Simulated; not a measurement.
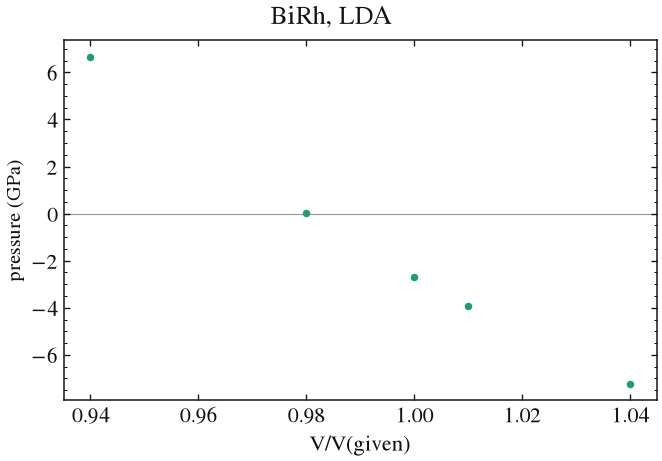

Plotted: pressure against V/V(given) for BiRh, space group P6_3/mmc (No. 194).

The given structure:
```yaml
crystal:
  lattice:
    - [4.09400, 0.00000, 0.00000]
    - [-2.04700, 3.54551, 0.00000]
    - [0.00000, 0.00000, 5.66300]
  atoms:
    - { symbol: Bi, position: [0.33333, 0.66667, 0.25000] }
    - { symbol: Bi, position: [0.66667, 0.33333, 0.75000] }
    - { symbol: Rh, position: [0.00000, 0.00000, 0.00000] }
    - { symbol: Rh, position: [0.00000, 0.00000, 0.50000] }
```

Computed with an electronic-structure code: periodic Kohn-Sham DFT of a crystal at fixed atoms, scaled to the stated factor times the given cell; pressure positive in compression. Level: LDA, no spin-orbit coupling.

```csv
setting,value
method,all-electron PAW
relativity,scalar
k mesh,12×12×7
occupations,Fermi–Dirac
smearing width,0.03 eV
nucleus,Gaussian
```

V(given) is 20.55 Å³/atom.

From this curve and the settings, what does the calculation give for the largest field gradient Vzz at the same points?

The largest field gradient Vzz falls from 20.157 1e21 V/m² at V/V(given) 0.94 to 17.128 1e21 V/m² at 1.04.

| V/V(given) | largest field gradient Vzz (1e21 V/m²) |
| --- | --- |
| 0.94 | 20.157 |
| 0.98 | 18.920 |
| 1.00 | 18.292 |
| 1.01 | 17.998 |
| 1.04 | 17.128 |

Limits of the calculation: field gradient without spin-orbit coupling on heavy atoms; no gap: field gradients move with the k mesh; no spin-orbit coupling on heavy atoms; the atomic fractions, and in a volume scan the shape, are frozen while scaling, which makes layered, chain and framework solids too stiff.

Time and hardware: 5 timed runs behind this (inputs of 4 atoms) took 66 s to 1.9 min of wall time each (median 71 s), on one thread of Arm Neoverse V2. Launch command: `dft run input.yaml --threads 1 --pin off --max-ram 4096MiB --backend cpu --events-out ev --progress --plain --runs-dir out`. The hosts were shared, so the times are rough. The program was a development build.
